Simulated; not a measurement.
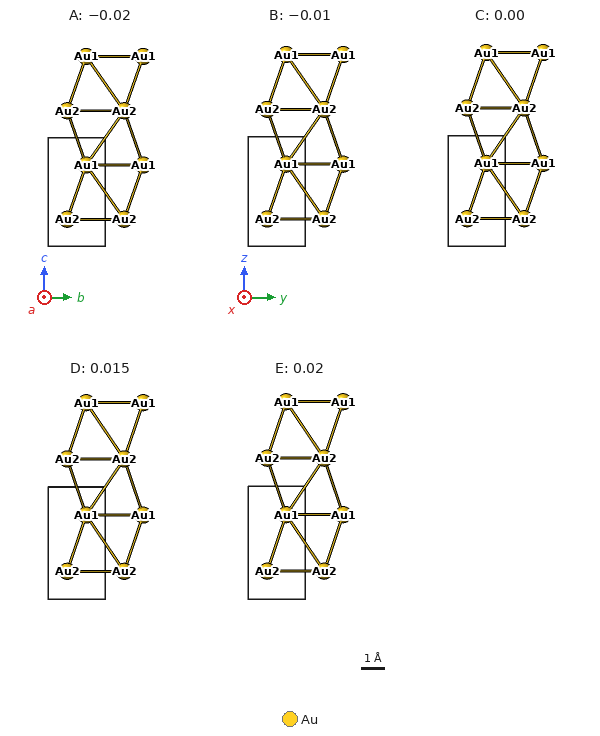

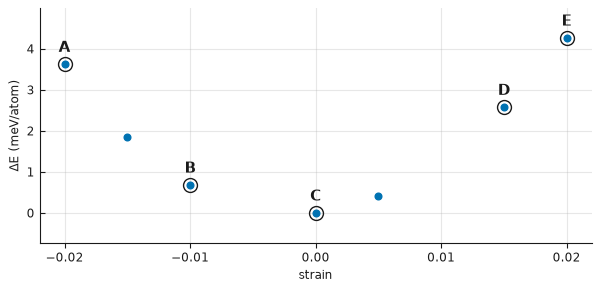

A scan of a crystal of Au (P6_3/mmc): the cell is strained along z alone, with the atoms kept at their fractional coordinates. x, y and z are the Cartesian axes of the input. The lettered frames are marked on the plot. A ball-and-stick model of the cell of the calculation, repeated 2 × 2 × 2 with one cell outlined, seen along the a axis.

Level of theory: DFT r2SCAN, scalar-relativistic, plane waves, PAW. (plane-wave cutoff 500 eV; k-point mesh 24 × 24 × 12; occupations gaussian; smearing width 0.15 eV; no spin polarisation). Energies (free energies at the smearing named) are counted from the relaxed crystal.

Q: Describe the profile.

A: Of the computed points the lowest is at the strain 0.00, 0.00 meV/atom. The end points stand at 3.62 meV/atom (−0.02) and 4.26 meV/atom (0.02). The curvature at zero strain, (1/V) d²E/dε², is about 180 GPa; it is C₃₃ with clamped ions. The distortion keeps the space group P6_3/mmc. At the strain −0.02 the cell of the drawing goes c 4.865 → 4.767 Å.

The computed points:

```tsv
strain	ΔE (meV/atom)
−0.020	3.62
−0.015	1.85
−0.010	0.68
0.000	0.00
0.005	0.41
0.015	2.57
0.020	4.26
```

Timing: 7 of the runs behind this (r2SCAN single point; inputs of 2 atoms) needed 29 to 38 s of wall time each (median 30 s), on one thread of Intel Xeon Platinum 8259CL (Skylake/Cascade Lake). Launch command: `dft run input.yaml --threads 1 --pin off --max-ram 2560MiB --backend cpu --events-out ev --progress --plain --runs-dir out`. The hosts were shared, and the program was a development build.
